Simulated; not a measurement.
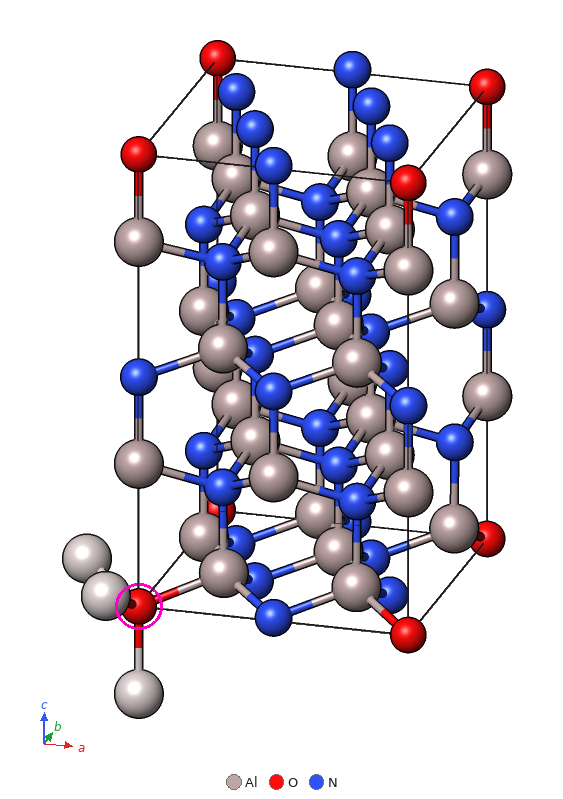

Shown here is a ball-and-stick view of the crystal, taken slightly off an axis. The edges of the cell (the run's own, in a reduced setting) are marked. The neighbours of the ringed atom that lie outside the box are added in fainter colours.

Cell parameters: a = 6.226 Å, b = 8.236 Å, c = 9.962 Å, α = 90.00°, β = 90.00°, γ = 100.89°.

The composition is Al24N23O.

Q: What is the coordination of N?

A: Each N has four Al in a tetrahedral arrangement at about 1.9 Å.

Q: Name the atom inside the ring and give its neighbours.

A: It is the only oxygen atom in the cell, bonded to four Al in a tetrahedral arrangement at about 1.9 Å.

Q: What is the topology of the bonding, in broad terms?

A: The bonds build a three-dimensional framework.

It goes back to a structure as deposited in the Crystallography Open Database, repeated into a supercell with a point defect put in. The atoms were relaxed in a fixed cell with DFT, PBE, plane-wave PAW, scalar-relativistic.

At this level of theory the cell isn't at rest (compressed, at 5 GPa), so its distances can differ from those at equilibrium, the more so the softer the solid.

Time and hardware: a run of the calculation behind this (48 atoms in its input) took 7.5 min of wall time on 4 threads of Arm Neoverse V1, with a peak memory of 2.9 GiB. Command: `dft run input.yaml --threads 4 --pin off --max-ram 10240MiB --backend cpu --events-out ev --progress --plain --runs-dir out`. The host was shared, so the time is rough. The program was a development build.
